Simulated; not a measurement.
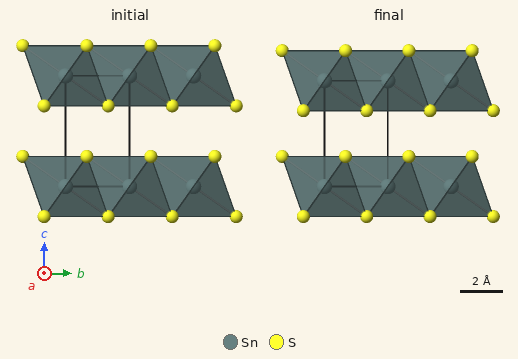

The structure of a crystal of SnS2 (set up in P-3m1) before (left) and after (right) a relaxation, at one scale.

The picture is a polyhedral view of the cell of the calculation, repeated 1 × 2 × 1 with one cell outlined, seen along the a axis.

Case: relaxed at 8 GPa.

All numbers below come from an electronic-structure code, DFT LDA, scalar-relativistic, plane waves, PAW. Set-up: plane-wave cutoff 420 eV; k-point mesh 12 × 12 × 6; occupations fixed; target pressure 8 GPa; no spin polarisation; cell and atoms relaxed; force threshold 0.001 eV/Å; at most 60 steps.

### Describe what moved and what it gained.

The largest moves relative to the cell, 0.061 Å, are those of S atoms. Sn stays in place. The volume changes by −6.6 %, with a = b 3.603 → 3.562 Å (−1.1 %), c 5.395 → 5.156 Å (−4.4 %). Among the contacts that change: S–Sn 2.545 → 2.523 Å. The space group stays P-3m1 (No. 164). Over 7 accepted moves (10 points after the start) the energy rises by 43.8 meV per atom. With the target pressure of 8 GPa, the enthalpy E + pV changes by −22.7 meV per atom. Largest force component: 0.00091 eV/Å at the start, under 0.0001 eV/Å at the end. Pressure: 3.00 GPa at the start and 8.00 GPa at the end. The line search rejected the trial step at point 1 of the run. At 2 points the geometry stayed and the basis and grid were re-selected for the new cell (energy shift of 0.4 meV per atom at most each time). The run took 75 s on 1 thread of AMD EPYC 7R43 64-Core Processor (Zen 3), with other jobs on the host, peak memory 0.45 GiB.
